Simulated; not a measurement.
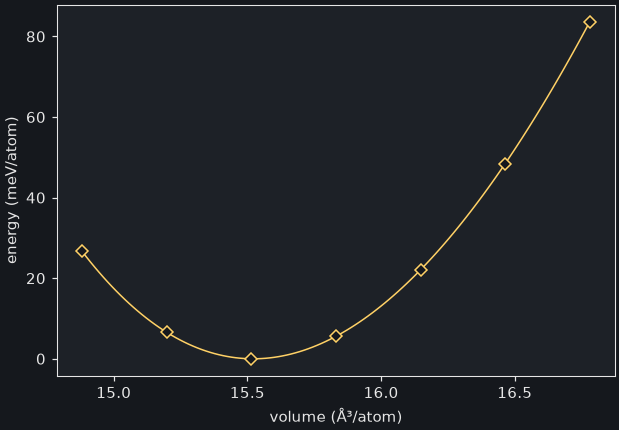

The picture above shows the energy against volume for MoW, space group Cmmm (No. 65).

The given structure:
```
CELL_PARAMETERS angstrom
1.57928 -2.23430 0.00000
1.57928 2.23430 0.00000
0.00000 0.00000 4.48659
ATOMIC_POSITIONS crystal
W 0.50000 0.50000 0.50000
Mo 0.00000 0.00000 0.00000
```

Method: plane-wave DFT, no spin polarisation; energies at scaled volumes of the given cell, shape and fractions fixed, counted from the fit's minimum, third-order Birch-Murnaghan fit. Level: PBEsol.

k mesh 10×10×6; occupations Fermi–Dirac; smearing width 0.05 eV; potentials built-in PAW; wave cutoff 420 eV; density cutoff 1680 eV.

This calculation gives: equilibrium volume 15.52 Å³/atom and bulk modulus 301 GPa.

Now Mo is replaced by Ti on all its sites, which gives TiW in the same structure. What happens?

The equilibrium volume rises from 15.52 to 15.64 Å³/atom (+0.8 %) and the bulk modulus falls from 301 to 209 GPa (−31 %).

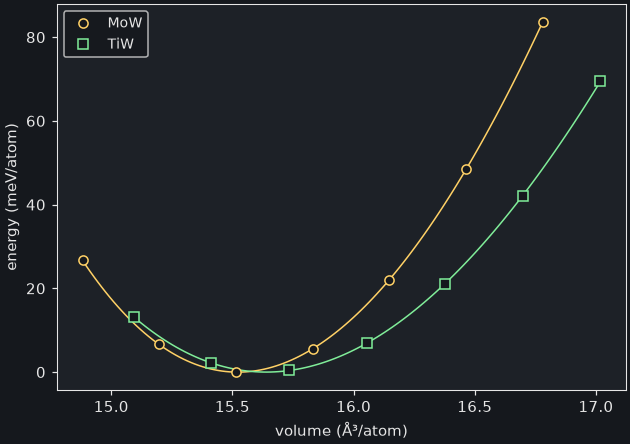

The two results together.

For both, limits of the calculation: the atomic fractions, and in a volume scan the shape, are frozen while scaling, which makes layered, chain and framework solids too stiff.

V0 and the bulk modulus come from third-order Birch–Murnaghan fits.

Of two timed runs behind this (PBEsol equation of state; inputs of 2 atoms), the shorter took 22 s of wall time and the longer 27 s, on one thread of Intel Xeon at 2.3 GHz. The hosts were shared with other jobs. The program was a development build.
